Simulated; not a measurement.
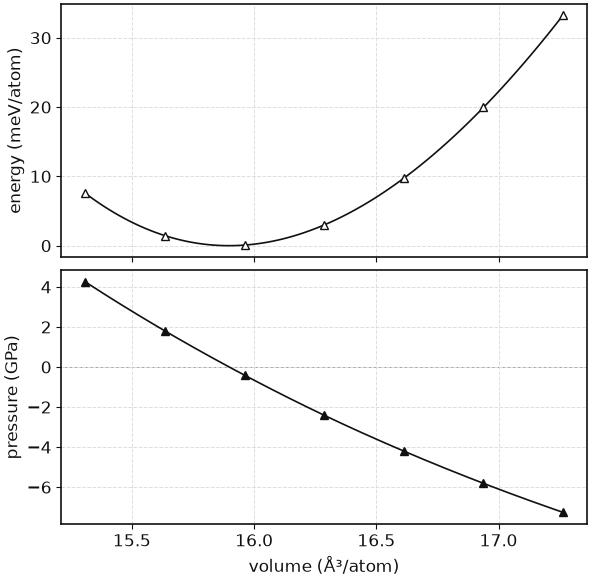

Caption: Energy and pressure against volume for TiAl₃, space group Pmm2 (No. 25).

A third-order Birch–Murnaghan fit gives V0 = 15.90 Å³/atom, B0 = 104 GPa and B′ = 4.2. The energy is 7.55 meV/atom at volume 15.31 Å³/atom and 33.25 meV/atom at 17.26 Å³/atom; the lowest computed point is at volume 15.96 Å³/atom (0.08 meV/atom). The pressure falls from 4.25 GPa at volume 15.31 Å³/atom to −7.26 GPa at 17.26 Å³/atom, and changes sign near 15.90 Å³/atom.

Calculation: plane-wave DFT, no spin polarisation; energies at scaled volumes of the given cell, shape and fractions fixed, counted from the fit's minimum, third-order Birch-Murnaghan fit. Level: PBEsol.

k mesh 9×6×6; occupations Fermi–Dirac; smearing width 0.05 eV; potentials built-in PAW; wave cutoff 420 eV; density cutoff 1680 eV.

Cell as given: a = 2.840 Å, b = 4.681 Å, c = 4.901 Å, α = 90.00°, β = 90.00°, γ = 90.00°; 4 atoms.

Keep in mind: the atomic fractions, and in a volume scan the shape, are frozen while scaling, which makes layered, chain and framework solids too stiff.

Cost: a run of the PBEsol equation of state behind this (4 atoms in its input) took 33 s of wall time on one thread of Intel Xeon at 2.3 GHz. The host was shared, and the program was a development build.
